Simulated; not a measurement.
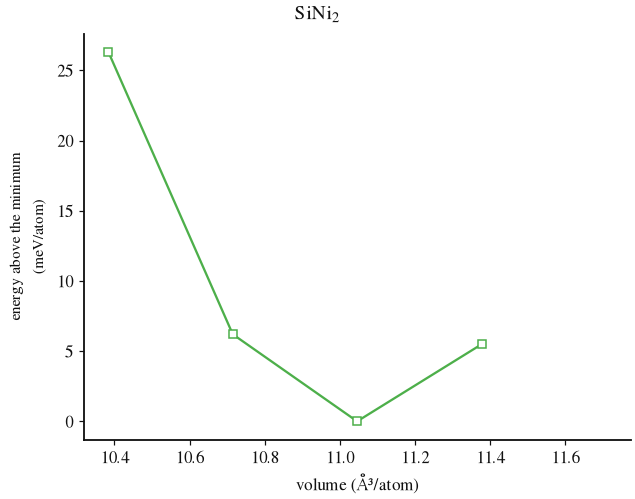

The figure shows the energy above the minimum against volume for SiNi₂, space group Pnma (No. 62).

Cell as given: a = 5.022 Å, b = 3.730 Å, c = 7.077 Å, α = 90.00°, β = 90.00°, γ = 90.00°; 12 atoms.

Computed with an electronic-structure code: third-order Birch-Murnaghan fit to density functional energies at scaled volumes of the given relaxed cell, shape and atoms relaxed at each volume (as far as symmetry leaves them free); energies count from the fitted minimum; plane waves with PAW datasets, Γ-centred k mesh. Level: PBE, no spin polarisation.

| setting | value |
| --- | --- |
| wave cutoff | 420 eV |
| k mesh | 8×10×6 |
| occupations | Gaussian |
| smearing width | 0.1 eV |

The point at volume 11.709 Å³/atom is left out of the plot. What does the calculation give there?

| volume (Å³/atom) | energy above the minimum (meV/atom) |
| --- | --- |
| 11.709 | 20.6 |

Note: no spin polarisation, a magnetic state may lie lower.

Time and hardware: 3 of the runs behind this (inputs of 12 atoms) took 3.4 to 8.1 min of wall time each, on 2 to 4 threads of Intel Xeon at 2.5 GHz (Skylake/Cascade Lake) or Intel Xeon at 2.7 GHz. The hosts were shared, and the program was a development build.
